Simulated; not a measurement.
# Geometry relaxation of Mo2N (part 1 of 2)

Mo2N (3 atoms in the cell), computed with DFT r2SCAN, scalar-relativistic, plane waves, PAW, no spin polarisation.

The structure derives from a Materials Project entry. It belongs to a series of runs on one base structure; here: volume × 1.03, shape and atoms relaxed.

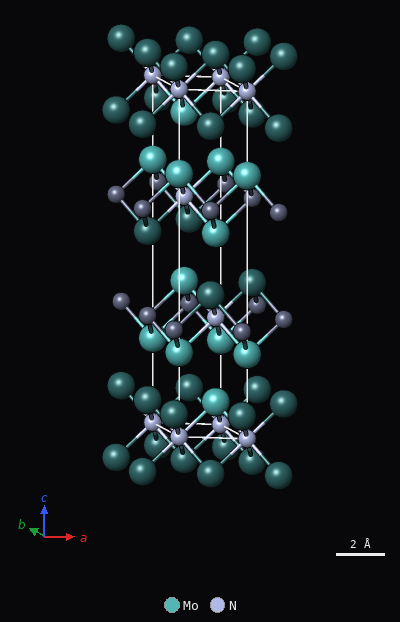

Figure 1. The input geometry (ball-and-stick view of the cell 3 times as large as that of the calculation, set on its symmetry axes, seen slightly off an axis; neighbours outside the cell are drawn fainter). Near neighbours in the crystal (not all of them lie inside the picture): Mo has 3 N at 2.17 Å; N has 6 Mo at 2.17 Å.

**Summary**

| quantity | value |
| --- | --- |
| outcome | converged |
| space group (tolerance 0.01 Å) | R-3m (166) |
| electrons treated | 33 |
| free energy | −10320.8909 eV |
| Fermi energy | 20.089 eV |
| gap on the k-point mesh | none (metallic) |
| pressure | −8.98 GPa |
| final volume | 36.94 Å³ |
| largest force (length of the vector) at the end | 0.001 eV/Å |
| final cell | a = 5.310 Å, b = 5.310 Å, c = 5.310 Å, α = 31.80°, β = 31.80°, γ = 31.80° |
| hardware | 1 thread of Intel Xeon @ 2.50GHz (Skylake/Cascade Lake), 64 GiB of memory available, shared host |
| wall time | 3.4 min |
| peak memory | 0.9 GiB |

**Remarks**

The cell holds an odd number of electrons but the run has no spin polarisation. The cell is under a tension of 9.0 GPa at this level, so it is not at its volume of zero pressure.

**The input**
```yaml
crystal:
  lattice:
    - [1.4545463768, 0.8397827422, 5.0402513861]
    - [-1.4545463768, 0.8397827422, 5.0402513861]
    - [0.0, -1.6795654844, 5.0402513861]
  atoms:
    - { symbol: Mo, position: [0.2428328877, 0.2428328877, 0.2428328877] }
    - { symbol: Mo, position: [0.7571671123, 0.7571671123, 0.7571671123] }
    - { symbol: "N", position: [0.0, 0.0, 0.0] }
basis:
  ecutwfc: 500
kpoints:
  mp_grid: { grid: [18, 18, 18] }
hamiltonian:
  xc: r2scan
scf:
  occupations: { method: gaussian, width: 0.1 }
output:
  forces: true
  stress: true
  eigenvalues: true
  write_density: true
  write_potential: true
  elf: true
  volumetric_format: npy
relax:
  adjacent_minimum: "off"
  f_tol: 0.01
  max_steps: 30
  cell: { stress_tol: 0.1, fix: [volume] }
```

Command:
```bash
dft run input.yaml --threads 1 --pin off --max-ram 2560MiB --backend cpu --events-out ev --progress --plain --runs-dir out
```

**Log**
```
basis.fft_grid_basis auto: the FFT boxes are laid along the combinations [[1, -1, 0], [0, 1, 0], [0, -1, 1]] of the cell's own vectors, 2.909, 5.313 and 2.909 Å long. The dense box has 24×40×24 points. Along the cell's own vectors, as sized, it would have 40×40×40, 2.78 times as many. Of the 12 symmetry operations that the crystal satisfies within crystal.symmetry.tolerance (time reversal apart; of a slab, those that keep its plane) the dense box along the cell's own vectors carries 12, and the one as laid loses 8 of those. basis.fft_grid_basis: typed keeps the cell's own vectors: state it where this run's energies or levels are differenced outside the engine with another run's, or held beside a run that keeps those vectors. Those combinations have planes normal to reciprocal vector 3, as the cell's own vectors have. Each planar average written beside output.write_density, output.write_potential has a row for each plane of the box: 24. The volumetric files lie along those combinations, not along the cell's own vectors: a cube or XSF file states them, and fields.json those of NumPy files.
Engine: dft, x86_64-unknown-linux-gnu
Pseudopotentials: kind: paw
Pseudopotential: Mo, paw, valence charge 14, recommended cutoff 500 eV (meta_gga), Mo.paw
Pseudopotential: N, paw, valence charge 5, recommended cutoff 500 eV (meta_gga), N.paw
Functional definition: r2SCAN
  parameter k0 = 0.174
  parameter k1 = 0.065
  parameter a1 = 4.9479
  exchange = r2scan_x(k0 = k0, k1 = k1, a1 = a1)
  correlation = r2scan_c
Crystal: 3 atoms, lattice volume = 36.940 Å³
Basis set: ecut = 500 eV, 943 PW (Γ), FFT grids on a1−a2, a2, −a2+a3, exchange–correlation on 96×160×96 points (64 copies of the dense FFT grid, shifted against one another)
Bands: 21, of which v1, the nominal top of the filled ones, is band 17 counted from 1 (16 counted from 0)
Symmetry: 12 space group operations
Space group: R-3m (ITA 166), of the structure as read, at distance tolerance 3.3e-5 Å
k-points: 580 of 5832
Non-local potential: Mo, projectors of the file, l = 0: 3, l = 1: 2, l = 2: 2, l = 3: 1
Non-local potential: N, projectors of the file, l = 0: 2, l = 1: 2, l = 2: 1
PAW form: soft (Blöchl's): semilocal exchange-correlation on the pseudo side does not see the compensation charge
PAW frozen core: Mo, regenerated for the run's functional (the file was generated under x = pbe(κ = 0.804, μ = 0.2195149727645171), c = pbe(β = 0.06672455060314922))
PAW frozen core: N, regenerated for the run's functional (the file was generated under x = pbe(κ = 0.804, μ = 0.2195149727645171), c = pbe(β = 0.06672455060314922))
PAW one-centre angular grid: Mo, 590 points (default); XC on 160 Gauss nodes
PAW one-centre angular grid: N, 302 points (default); XC on 160 Gauss nodes
Initial density: superposition of atomic densities (neutral atoms: chi_scale 0, normalization atom), corrected by the library's trained network
Initial wavefunctions: pseudopotential atomic-orbital guess
Functional: x = r2scan, c = r2scan; τ floored in thin density (d = 2e-4 eV/Å³)
SCF iter   1: F=—  HF=-10320.820401 eV  |F-HF|=—  |Δ(HF+E_count)|=         —  Δρ=1.35e-2  dr2=4.32e-2  dr2_τ=1.14e-1  ethr=1.77e-3  ⟨swp⟩=5.3  Hψ=53136  notcnv=0
preconditioner: auto → Kerker (q_TF=auto, 2.677 Å⁻¹)  [metal: Δε(μ)=0.000 eV  Ē_g=7.569 eV  σ=0.100 eV  W_gap=0.00  n_scr=16 (ndim 8)  ℏωp=25.2 eV  f_vac=0.000  D(μ)=1.77/eV (n_scr^D=16)]
SCF iter   2: F=—  HF=-10320.886001 eV  |F-HF|=—  |Δ(HF+E_count)|=   6.56e-2  Δρ=8.35e-3  dr2=1.57e-2  dr2_τ=1.08e-3  ethr=1.31e-4  ⟨swp⟩=2.0  Hψ=23626  notcnv=0  defer=98
SCF iter   3: F=—  HF=-10320.890666 eV  |F-HF|=—  |Δ(HF+E_count)|=   4.66e-3  Δρ=3.36e-3  dr2=5.79e-3  dr2_τ=1.06e-3  ethr=4.77e-5  ⟨swp⟩=2.0  Hψ=17157  notcnv=0  defer=98
SCF iter   4: F=—  HF=-10320.890363 eV  |F-HF|=—  |Δ(HF+E_count)|=   3.03e-4  Δρ=8.58e-4  dr2=5.91e-4  dr2_τ=1.63e-5  ethr=1.75e-5  ⟨swp⟩=2.0  Hψ=14252  notcnv=0  defer=98
SCF iter   5: F=—  HF=-10320.890321 eV  |F-HF|=—  |Δ(HF+E_count)|=   4.17e-5  Δρ=3.02e-4  dr2=3.45e-5  dr2_τ=2.18e-6  ethr=1.79e-6  ⟨swp⟩=2.0  Hψ=16089  notcnv=0  defer=98
SCF iter   6: F=—  HF=-10320.890321 eV  |F-HF|=—  |Δ(HF+E_count)|=   7.60e-7  Δρ=5.46e-5  dr2=1.24e-6  dr2_τ=5.95e-8  ethr=1.05e-7  ⟨swp⟩=2.0  Hψ=17072  notcnv=0  defer=102
SCF iter   7: F=-10320.890321 eV  HF=-10320.890321 eV  |F-HF|=1.57e-8  |Δ(HF+E_count)|=   4.52e-7  Δρ=1.28e-5  dr2=4.78e-8  dr2_τ=2.30e-9  ethr=3.03e-10  ⟨swp⟩=7.7  Hψ=81505  notcnv=0
SCF 1 converged in 7 iterations: F = -10320.890321 eV  dr2 = 4.78e-8
  greatest PAW one-centre occupation: 0.997 electrons in one spin orbital (limit 2), on the Mo atom at site 1 (counted from 0), in its partial waves of l = 0
relax step   1: F+E_penalty+E_count = -10320.89032099 eV  Δ(F+E_penalty+E_count) = +0.000e0 eV  max|allowed force component| = 1.366e-1 eV/Å  Δτ_max = 0.0000 Å  P = -9.149 GPa  Ω = 36.940 Å³  fix = [volume]  reactions: volume -9.149 GPa  (7 SCF iters, dr2 threshold 1.00e-7 eV, accepted)
Initial density: handed on by an earlier stage of this run
Initial wavefunctions: those handed on with the density
iter 1 solved again at ethr=2.43e-6 eV; its pass at ethr=3.10e-3 eV (dr2=8.01e-4 eV) is discarded
SCF iter   1: F=—  HF=-10320.884675 eV  |F-HF|=—  |Δ(HF+E_count)|=         —  Δρ=1.37e-3  dr2=6.95e-4  dr2_τ=1.12e-2  ethr=2.43e-6  ⟨swp⟩=2.2  Hψ=63770  notcnv=0
preconditioner: auto → Kerker (q_TF=auto, 2.677 Å⁻¹)  [metal: Δε(μ)=0.002 eV  Ē_g=7.572 eV  σ=0.100 eV  W_gap=0.01  n_scr=16 (ndim 8)  ℏωp=25.2 eV  f_vac=0.000  D(μ)=1.76/eV (n_scr^D=16)]
SCF iter   2: F=—  HF=-10320.890525 eV  |F-HF|=—  |Δ(HF+E_count)|=   5.85e-3  Δρ=8.15e-4  dr2=1.89e-4  dr2_τ=9.53e-6  ethr=2.11e-6  ⟨swp⟩=2.0  Hψ=21837  notcnv=0
SCF iter   3: F=—  HF=-10320.890564 eV  |F-HF|=—  |Δ(HF+E_count)|=   3.87e-5  Δρ=3.16e-4  dr2=3.42e-5  dr2_τ=4.24e-6  ethr=5.74e-7  ⟨swp⟩=2.0  Hψ=16862  notcnv=0
SCF iter   4: F=—  HF=-10320.890559 eV  |F-HF|=—  |Δ(HF+E_count)|=   4.74e-6  Δρ=1.14e-4  dr2=9.79e-6  dr2_τ=8.72e-7  ethr=1.04e-7  ⟨swp⟩=2.0  Hψ=15913  notcnv=0
SCF iter   5: F=—  HF=-10320.890558 eV  |F-HF|=—  |Δ(HF+E_count)|=   7.47e-7  Δρ=6.37e-5  dr2=1.29e-6  dr2_τ=9.19e-8  ethr=2.97e-8  ⟨swp⟩=2.0  Hψ=15836  notcnv=0
SCF iter   6: F=-10320.890558 eV  HF=-10320.890558 eV  |F-HF|=1.96e-9  |Δ(HF+E_count)|=   2.98e-8  Δρ=1.08e-5  dr2=3.85e-8  dr2_τ=4.58e-9  ethr=9.09e-10  ⟨swp⟩=9.7  Hψ=85651  notcnv=0
SCF 2 converged in 6 iterations: F = -10320.890558 eV  dr2 = 3.85e-8
relax step   2: F+E_penalty+E_count = -10320.89055834 eV  Δ(F+E_penalty+E_count) = -2.374e-4 eV  max|allowed force component| = 1.004e-1 eV/Å  Δτ_max = 0.0075 Å  P = -8.846 GPa  Ω = 36.940 Å³  energy of the carried Pulay correction = +1.666e-16 eV  fix = [volume]  reactions: volume -8.846 GPa  (6 SCF iters, dr2 threshold 3.00e-7 eV, accepted)
iter 1 solved again at ethr=5.72e-7 eV; its pass at ethr=3.10e-3 eV (dr2=1.89e-4 eV) is discarded
SCF iter   1: F=—  HF=-10320.889781 eV  |F-HF|=—  |Δ(HF+E_count)|=         —  Δρ=7.09e-4  dr2=1.76e-4  dr2_τ=2.13e-3  ethr=5.72e-7  ⟨swp⟩=2.0  Hψ=69749  notcnv=0
preconditioner: auto → Kerker (q_TF=auto, 2.677 Å⁻¹)  [metal: Δε(μ)=0.000 eV  Ē_g=7.559 eV  σ=0.100 eV  W_gap=0.00  n_scr=16 (ndim 8)  ℏωp=25.2 eV  f_vac=0.000  D(μ)=1.76/eV (n_scr^D=16)]
SCF iter   2: F=—  HF=-10320.890900 eV  |F-HF|=—  |Δ(HF+E_count)|=   1.12e-3  Δρ=4.01e-4  dr2=4.53e-5  dr2_τ=2.27e-6  ethr=5.32e-7  ⟨swp⟩=2.0  Hψ=21830  notcnv=0
SCF iter   3: F=—  HF=-10320.890908 eV  |F-HF|=—  |Δ(HF+E_count)|=   8.06e-6  Δρ=1.42e-4  dr2=7.09e-6  dr2_τ=7.58e-7  ethr=1.37e-7  ⟨swp⟩=2.0  Hψ=16579  notcnv=0
SCF iter   4: F=—  HF=-10320.890907 eV  |F-HF|=—  |Δ(HF+E_count)|=   6.47e-7  Δρ=5.72e-5  dr2=2.29e-6  dr2_τ=2.81e-7  ethr=2.15e-8  ⟨swp⟩=2.0  Hψ=16015  notcnv=0
SCF iter   5: F=-10320.890907 eV  HF=-10320.890907 eV  |F-HF|=7.30e-8  |Δ(HF+E_count)|=   2.01e-7  Δρ=2.89e-5  dr2=2.61e-7  dr2_τ=1.95e-8  ethr=9.09e-10  ⟨swp⟩=6.9  Hψ=80228  notcnv=0
SCF 3 converged in 5 iterations: F = -10320.890907 eV  dr2 = 2.61e-7
relax step   3: F+E_penalty+E_count = -10320.89090669 eV  Δ(F+E_penalty+E_count) = -3.483e-4 eV  max|allowed force component| = 1.365e-3 eV/Å  Δτ_max = 0.0032 Å  P = -8.976 GPa  Ω = 36.940 Å³  energy of the carried Pulay correction = +1.449e-16 eV  fix = [volume]  reactions: volume -8.976 GPa  (5 SCF iters, dr2 threshold 3.00e-7 eV, accepted)
Initial wavefunctions: pseudopotential atomic-orbital guess (no wavefunctions were taken with the density)
iter 1 solved again at ethr=6.39e-8 eV; its pass at ethr=3.10e-3 eV (dr2=2.11e-5 eV) is discarded
SCF iter   1: F=—  HF=-10320.890907 eV  |F-HF|=—  |Δ(HF+E_count)|=         —  Δρ=2.88e-5  dr2=2.58e-7  dr2_τ=1.86e-8  ethr=6.39e-8  ⟨swp⟩=4.1  Hψ=89521  notcnv=0
preconditioner: auto → Kerker (q_TF=auto, 2.677 Å⁻¹)  [metal: Δε(μ)=0.002 eV  Ē_g=7.561 eV  σ=0.100 eV  W_gap=0.01  n_scr=16 (ndim 8)  ℏωp=25.2 eV  f_vac=0.000  D(μ)=1.77/eV (n_scr^D=16)]
SCF iter   2: F=—  HF=-10320.890907 eV  |F-HF|=—  |Δ(HF+E_count)|=   1.12e-7  Δρ=1.64e-5  dr2=1.30e-7  dr2_τ=8.44e-9  ethr=7.83e-10  ⟨swp⟩=2.1  Hψ=15788  notcnv=0
SCF iter   3: F=—  HF=-10320.890907 eV  |F-HF|=—  |Δ(HF+E_count)|=   1.13e-9  Δρ=6.41e-6  dr2=2.27e-8  dr2_τ=3.45e-9  ethr=3.95e-10  ⟨swp⟩=2.0  Hψ=15117  notcnv=0
SCF iter   4: F=—  HF=-10320.890907 eV  |F-HF|=—  |Δ(HF+E_count)|=   1.91e-9  Δρ=1.73e-6  dr2=1.16e-9  dr2_τ=9.07e-11  ethr=6.88e-11  ⟨swp⟩=2.0  Hψ=17173  notcnv=0
SCF iter   5: F=-10320.890907 eV  HF=-10320.890907 eV  |F-HF|=9.09e-12  |Δ(HF+E_count)|=  1.98e-10  Δρ=3.43e-7  dr2=4.21e-11  dr2_τ=6.34e-12  ethr=1.00e-12  ⟨swp⟩=4.7  Hψ=61043  notcnv=0
SCF 4 converged in 5 iterations: F = -10320.890907 eV  dr2 = 4.21e-11
relax step   4: F+E_penalty+E_count = -10320.89090688 eV  Δ(F+E_penalty+E_count) = -1.882e-7 eV  max|allowed force component| = 1.223e-3 eV/Å  Δτ_max = 0.0000 Å  P = -8.976 GPa  Ω = 36.940 Å³  fix = [volume]  reactions: volume -8.976 GPa  stress off target by 6.82e-2 GPa on what of the cell is left free  SCF on the basis re-selected at this cell (its energy is not comparable with the rows above)  (5 SCF iters)
```
